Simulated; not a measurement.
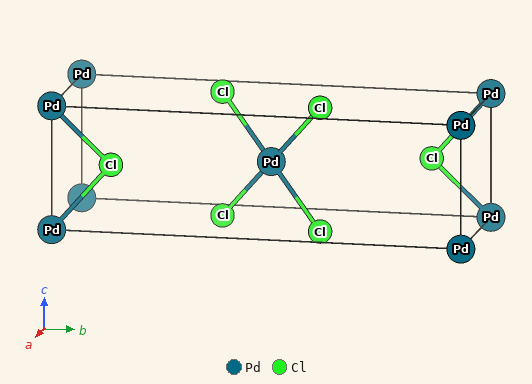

A ball-and-stick picture of a crystal structure, seen slightly off an axis. The lines enclose the conventional unit cell; boundary atoms appear with their images. Cell: a = 3.84 Å, b = 11.07 Å, c = 3.36 Å, α = 90.00°, β = 90.00°, γ = 90.00°.

The picture shows a structure as deposited in the Crystallography Open Database, scaled to 102.0 % of the listed volume; the geometry isn't optimised. A calculation with the program used it as input.

### What does the picture show?

The solid is PdCl2. Space group: Pnnm (No. 58). Lattice: primitive orthorhombic. It has 6 atoms to the cell (2 Pd, 4 Cl). Pd is linked to four Cl in a square planar arrangement at about 2.3 Å. Cl bonds to two Pd in a bent arrangement at about 2.3 Å. The bonds build PdCl2 chains along [001].

Setup: unnamed code, DFT, PAW plane waves, PBE; plane-wave cutoff 420 eV, k-points about 0.23 Å⁻¹ apart, cold smearing of 0.038 eV, no spin polarisation.

### Is the electronic structure metallic or gapped?

A semiconductor at this level, with a gap of 0.76 eV on the k-mesh.

### Give the Bader charge of each element.

Pd +0.63 e; Cl -0.31 e.

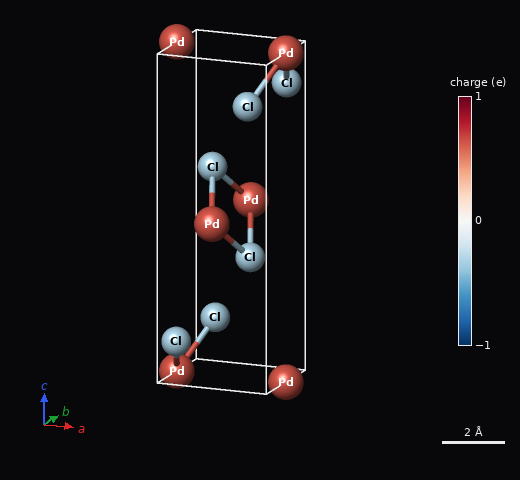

The atoms coloured by those charges. The run's cell of 6 atoms is drawn, so axes and origin can differ from the first picture.

### Can this geometry be taken as optimised?

No. The largest force is 0.13 eV/Å, on Cl. The pressure is 1.3 GPa, so the cell would expand.

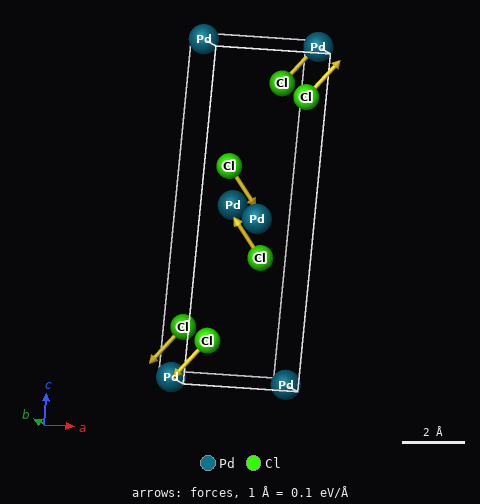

The forces as arrows. The run's cell of 6 atoms is drawn, so axes and origin can differ from the first picture.

Cost: the run behind this (6 atoms in its input) needed 42 s of wall time on one thread (processor not recorded). The program was a development build.
